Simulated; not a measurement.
# C₂₄Cl: single-point calculation (part 1 of 4)

C₂₄Cl (slab, 25 atoms in the cell), computed with DFT PBE+D3(BJ), scalar-relativistic, plane waves, PAW, PAW set soft_1, spin-polarised.

The structure derives from an entry of the Crystallography Open Database. Figures and captions count atoms from 1; the log counts them from 0 in places.

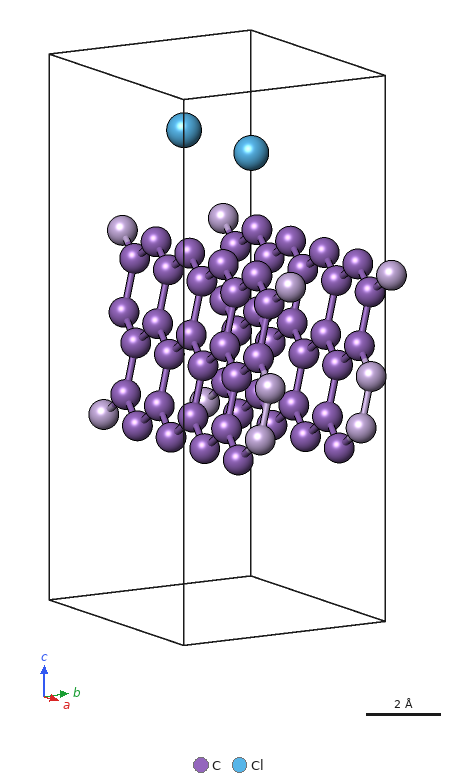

Fig. 1: The structure (ball-and-stick view of the 2 × 1 repeat of the cell, with the vacuum cut short, seen slightly off an axis; neighbours outside the cell are drawn fainter). An atom can appear more than once, as a periodic image.

Summary

```csv
quantity,value
outcome,converged
electrons treated,103
free energy,−7079.9596 eV
"work function, top face",7.63 eV
"work function, bottom face",5.19 eV
Fermi energy,−2.462 eV
gap on the k-point mesh,none (metallic)
net moment of the cell,0.94 μB
integrated absolute moment,9.68 μB
work function (upper face),7.63 eV
largest force (length of the vector),3.666 eV/Å
hardware,"4 threads of Arm Neoverse V1, 24 GiB of memory available, shared host"
wall time,5.5 min (CPU time 21 min)
peak memory,3.7 GiB
```

Notes

The program warns: no lower state was ruled out; the exchange-correlation potential is rough where the density is thin.

The input
```yaml
crystal:
  lattice:
    - [4.9299148964, 0.0, 0.0]
    - [-2.4649574482, 6.8655575602, 0.0]
    - [0.0, 0.0, 22.2276622644]
  atoms:
    - { symbol: C, position: [0.4018120009, 0.3036240018, 0.1799559464] }
    - { symbol: C, position: [0.4018120009, 0.8036240018, 0.1799559464] }
    - { symbol: C, position: [0.9018120009, 0.3036240018, 0.1799559464] }
    - { symbol: C, position: [0.9018120009, 0.8036240018, 0.1799559464] }
    - { symbol: C, position: [0.1626401228, 0.3252802456, 0.2112622584] }
    - { symbol: C, position: [0.1626401228, 0.8252802456, 0.2112622584] }
    - { symbol: C, position: [0.6626401228, 0.3252802456, 0.2112622584] }
    - { symbol: C, position: [0.6626401228, 0.8252802456, 0.2112622584] }
    - { symbol: C, position: [0.1840380628, 0.3680761257, 0.2739086929] }
    - { symbol: C, position: [0.1840380628, 0.8680761256, 0.2739086929] }
    - { symbol: C, position: [0.6840380628, 0.3680761257, 0.2739086929] }
    - { symbol: C, position: [0.6840380628, 0.8680761256, 0.2739086929] }
    - { symbol: C, position: [0.4447372324, 0.3894666362, 0.3044210713] }
    - { symbol: C, position: [0.4447372324, 0.8894666362, 0.3044210713] }
    - { symbol: C, position: [0.9447372324, 0.3894666362, 0.3044210713] }
    - { symbol: C, position: [0.9447372324, 0.8894666362, 0.3044210713] }
    - { symbol: C, position: [0.4674579614, 0.4348943234, 0.3699089568] }
    - { symbol: C, position: [0.4674579614, 0.9348943234, 0.3699089568] }
    - { symbol: C, position: [0.9674579614, 0.4348943234, 0.3699089568] }
    - { symbol: C, position: [0.9674579614, 0.9348943234, 0.3699089568] }
    - { symbol: C, position: [0.2271533028, 0.4542694799, 0.3971475794] }
    - { symbol: C, position: [0.2271533028, 0.9542694799, 0.3971475794] }
    - { symbol: C, position: [0.7271533028, 0.4542694799, 0.3971475794] }
    - { symbol: C, position: [0.7271533028, 0.9542694799, 0.3971475794] }
    - { symbol: Cl, position: [0.3938199695, 0.5376028133, 0.5366134379], spin: 1.0 }
basis:
  ecutwfc: 420
kpoints:
  mp_grid: { grid: [6, 4, 1] }
hamiltonian:
  xc: pbe
  pseudopotentials: { kind: paw, paw: { folder: soft_1 } }
  dispersion: d3bj
scf:
  occupations: { method: gaussian, width: 0.05 }
output:
  forces: true
  eigenvalues: true
  populations: true
  write_density: true
  write_potential: true
  elf: true
  volumetric_format: npy
magnetization:
  spin_polarized: true
efield:
  axis: 3
  dipole_correction: true
  ramp_width: 0.04
```

Launched with:
```bash
dft run input.yaml --threads 4 --pin off --max-ram 12288MiB --backend cpu --events-out ev --progress --plain --runs-dir out
```

The program's output
```
Engine: dft, aarch64-unknown-linux-gnu
Pseudopotentials: kind: paw
Pseudopotential: C, paw, valence charge 4, recommended cutoff 420 eV (normal), [file]
Pseudopotential: Cl, paw, valence charge 7, recommended cutoff 420 eV (normal), [file]
Functional definition: PBE
  parameter kappa = 0.804
  parameter beta = 0.06672455060314922
  exchange = pbe_x(kappa = kappa, mu = beta*pi^2/3)
  correlation = pbe_c(beta = beta)
Crystal: 25 atoms, lattice volume = 752.331 Å³
Basis set: ecut = 420 eV, 14697 PW (Γ), exchange–correlation on 72×100×300 points (8 copies of the dense FFT grid, shifted against one another)
Bands: 77, of which v1, the nominal top of the filled ones, is band 52 counted from 1 (51 counted from 0)
Symmetry: 1 space group operations
k-points: 14 of 24 (time reversal used)
Non-local potential: C, projectors of the file, l = 0: 2, l = 1: 2, l = 2: 1
Non-local potential: Cl, projectors of the file, l = 0: 2, l = 1: 2, l = 2: 1
PAW form: soft (Blöchl's): semilocal exchange-correlation on the pseudo side does not see the compensation charge
PAW one-centre angular grid: C, 110 points (default); XC on 64 Gauss nodes
PAW one-centre angular grid: Cl, 110 points (default); XC on 64 Gauss nodes
Starting moments: Σ|m| = 1 μB on 1 of 25 sites
Initial wavefunctions: pseudopotential atomic-orbital guess
Functional: x = pbe(κ = 0.804, μ = 0.2195149727645171), c = pbe(β = 0.06672455060314922)
```
